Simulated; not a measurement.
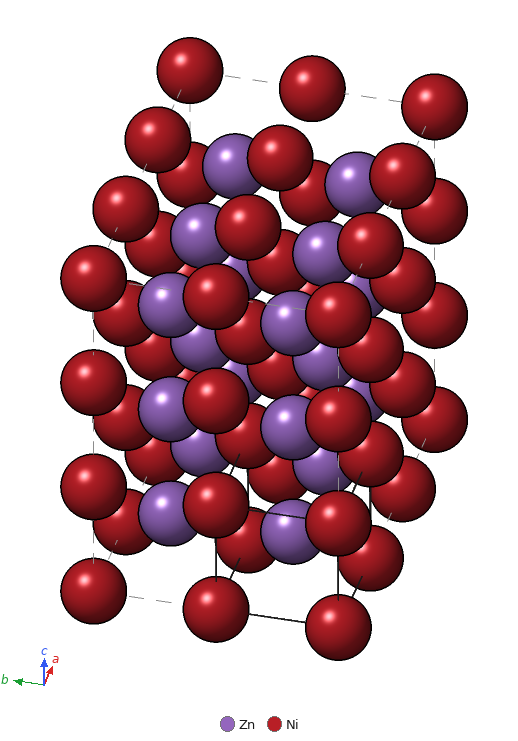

View from a general direction, drawn as a spheres-only model. 3×2×3 cells are drawn; the solid outline is the conventional unit cell. Cell: a = 2.725 Å, b = 2.725 Å, c = 2.725 Å, α = 90.00°, β = 90.00°, γ = 90.00°.

- Chemical formula ZnNi.
- It is primitive cubic, space group Pm-3m (No. 221).
- Its structure type: caesium chloride (CsCl, B2) type.
- The cell comprises 1 formula unit: 1 Zn, 1 Ni.
- Zn bonds to eight Ni in a cubic arrangement at about 2.4 Å. The neighbours of Ni are eight Zn in a cubic arrangement at about 2.4 Å. Some metal-metal contacts may not be counted.

Provenance: a structure as deposited in the Crystallography Open Database. It was relaxed with the program, DFT PBE, scalar-relativistic, plane waves, PAW under a constraint or pressure on the cell, so some stress remains.

At this level of theory the cell isn't at rest (compressed, at 40 GPa), so its distances can differ from those at equilibrium, the more so the softer the solid.

Cost: the run behind this (2 atoms in its input) took 20 s of wall time on one thread (processor not recorded). The program was a development build.
